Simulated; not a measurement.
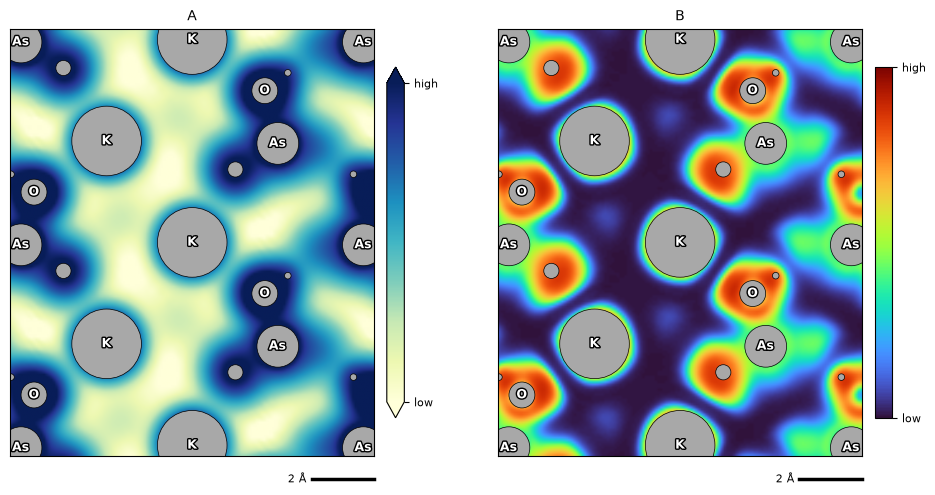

KAsH$_{2}$O$_{4}$: 2 fields on the (101) plane of the conventional cell, with unlabelled colour scales. Grey discs cover the atomic cores.

Space group Fdd2; a structure from a database of computed crystals, not necessarily the ambient phase; started from the database structure prototype, which need not be the ambient phase; not relaxed (largest force 0.7 eV/Å); computed pressure about 4 GPa in this cell.

Level of theory: DFT, PBE, plane waves, PAW.

Question: Which field does each panel show? The fields are: electron localisation function and valence pseudo-density.

Answer: Panel A: valence pseudo-density. Panel B: electron localisation function. From the grid: As–O (1.74 Å): ρ at the midpoint is about 1.3 e/Å³; the ELF peaks at about 0.80 between the atoms (a polar covalent bond).

Time and hardware: the PBE band structure behind this (16 atoms in its input) took 18 s (wall time) on one NVIDIA H100 GPU, with 2 threads of AMD EPYC 7R13 (Zen 3). The host was shared with other jobs. The program was a development build.
